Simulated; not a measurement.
```
CELL_PARAMETERS angstrom
4.07350 0.00000 0.00000
0.00000 4.07350 0.00000
0.00000 0.00000 4.07350
ATOMIC_POSITIONS crystal
Li 0.00000 0.00000 0.00000
Li 0.50000 0.50000 0.00000
Li 0.50000 0.00000 0.50000
Li 0.00000 0.50000 0.50000
H 0.50000 0.00000 0.00000
H 0.00000 0.50000 0.00000
H 0.00000 0.00000 0.50000
H 0.50000 0.50000 0.50000
```

Space group Fm-3m.

Theory: DFT PBE, scalar-relativistic, plane waves, PAW.

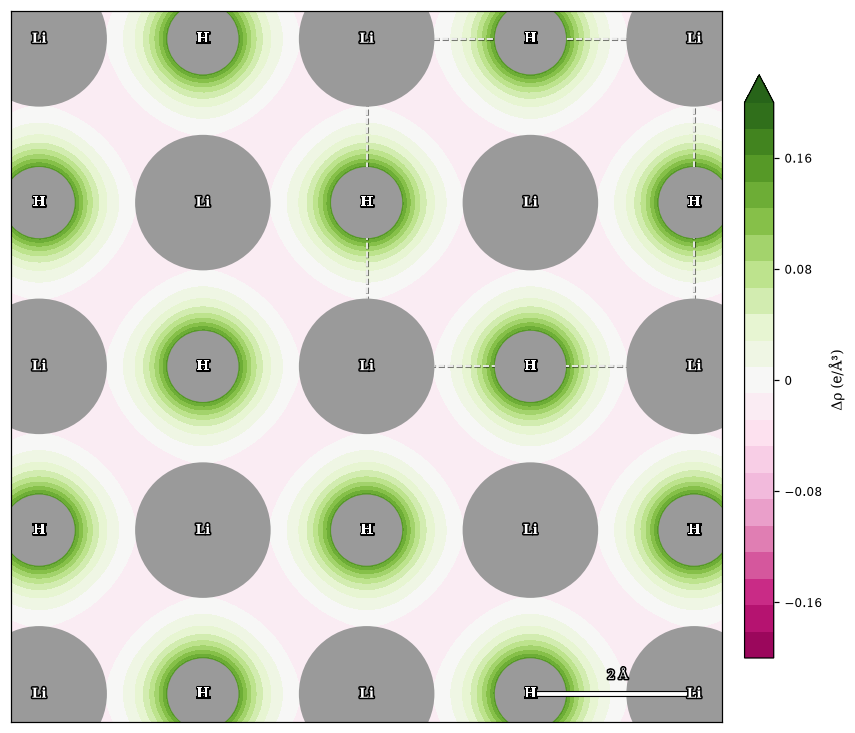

LiH. Deformation density (self-consistent density less superposed neutral spherical atoms): a map on the (100) plane of the conventional cell, with grey discs over the atomic cores. Cores are masked to 0.8 Å (Li) and 0.4 Å (H).

The plotted fields are those of the smooth pseudo-waves, so they aren't physical inside the PAW spheres.

**Where does charge go when the atoms form this crystal?**

H–Li (2.04 Å): Δρ is +0.006 e/Å³ at the midpoint (close to a masked core, so read it with care).
- Li–Li (2.88 Å): Δρ is −0.02 e/Å³ at the midpoint.
- Over the whole cell, outside the masked cores, the largest gain lies at the edge of the masked core of H, and the largest loss, 0.03 e/Å³, lies 1.8 Å from a lithium nucleus and 1.8 Å from a hydrogen one.
- In all about 0.12 e an atom is rearranged against the free atoms.
- Bader charges: Li +0.86 and H −0.86 e.

Cost: the run behind this (2 atoms in its input) took 5.7 s of wall time on one thread of Arm Neoverse V2, with a peak memory of 0.26 GiB. Launch command: `dft run input.yaml --threads 1 --pin off --max-ram 2560MiB --backend cpu --events-out ev --progress --plain --runs-dir out`. The host was shared with other jobs. The program was a development build.
